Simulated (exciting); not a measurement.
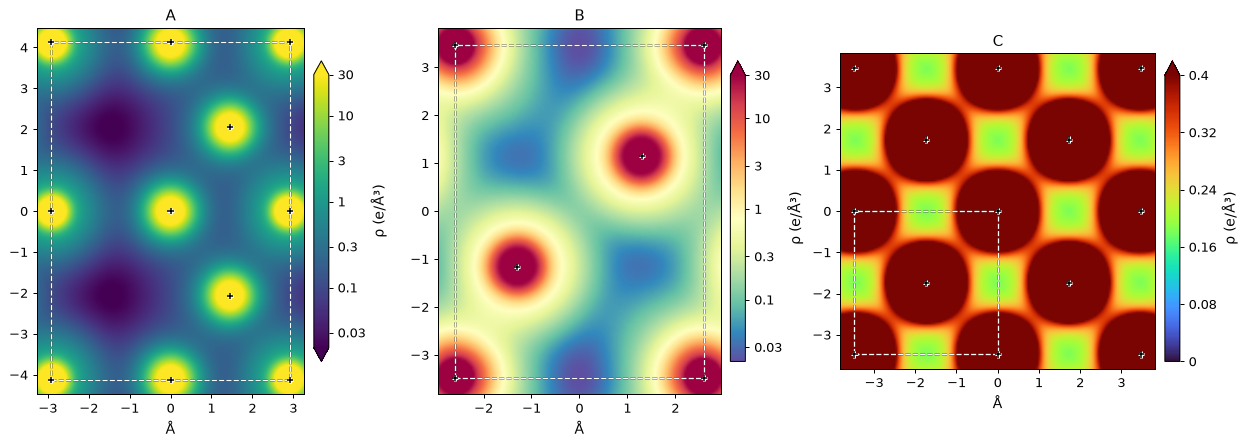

The electron density of 3 systems, each on a plane through atoms (crosses mark nuclei in the plane).

Theory: Kohn-Sham DFT of a periodic cell, PBE, all-electron LAPW+lo, shipped species files in exciting sodium.

System 1: Cu₂Se, the (110) plane of the conventional cell. Space group F-43m.

```
CELL_PARAMETERS angstrom
5.84000 0.00000 0.00000
0.00000 0.00000 -5.84000
0.00000 5.84000 0.00000
ATOMIC_POSITIONS crystal
Se 0.50000 0.50000 0.00000
Se 0.00000 0.50000 0.50000
Se 0.00000 0.00000 0.00000
Se 0.50000 0.00000 0.50000
Cu 0.00000 0.50000 0.00000
Cu 0.50000 0.50000 0.50000
Cu 0.50000 0.00000 0.00000
Cu 0.00000 0.00000 0.50000
Cu 0.75000 0.75000 0.25000
Cu 0.25000 0.75000 0.75000
Cu 0.25000 0.25000 0.25000
Cu 0.75000 0.25000 0.75000
```

System 2: Te₂Pt, the (110) plane of the conventional cell. Space group P-3m1.

```cif
data_structure
_symmetry_space_group_name_H-M 'P 1'
_symmetry_Int_Tables_number 1
_cell_length_a 4.0100
_cell_length_b 4.0100
_cell_length_c 5.2010
_cell_angle_alpha 90.000
_cell_angle_beta 90.000
_cell_angle_gamma 120.000
_cell_volume 72.43
loop_
_atom_site_label
_atom_site_type_symbol
_atom_site_fract_x
_atom_site_fract_y
_atom_site_fract_z
_atom_site_occupancy
Pt1 Pt 0.00000 0.00000 0.00000 1
Te1 Te 0.66667 0.33333 0.75000 1
Te2 Te 0.33333 0.66667 0.25000 1
```

System 3: Ni, the (100) plane of the conventional cell. Space group Fm-3m; a cell that goes back to a database of computed crystals (as listed there, or changed since), not necessarily the ambient phase; spin-polarised.

Question: Match each panel to its system.

Answer: Panel A is system 1, Cu₂Se: the plane holds Se and Cu. Cu–Se (2.53 Å): the density is about 0.38 e/Å³ at the midpoint. Panel B is system 2, Te₂Pt: the plane holds Pt and Te. Te–Pt (2.66 Å): the density is about 0.52 e/Å³ at the midpoint. Panel C is system 3, Ni: the plane holds Ni. Ni–Ni (2.46 Å): ρ is about 0.34 e/Å³ halfway.

Wall time of the runs: PBE single point (2 runs), 2.3 to 7.8 min each on one thread of Arm Neoverse V1; PBE band structure (3 atoms), 6 min on one thread of Intel Xeon Platinum 8375C (Ice Lake). Launch command: `OMP_NUM_THREADS=1 exciting_smp`. Each time covers all that its run computed. The hosts were shared with other jobs, which can slow a run.
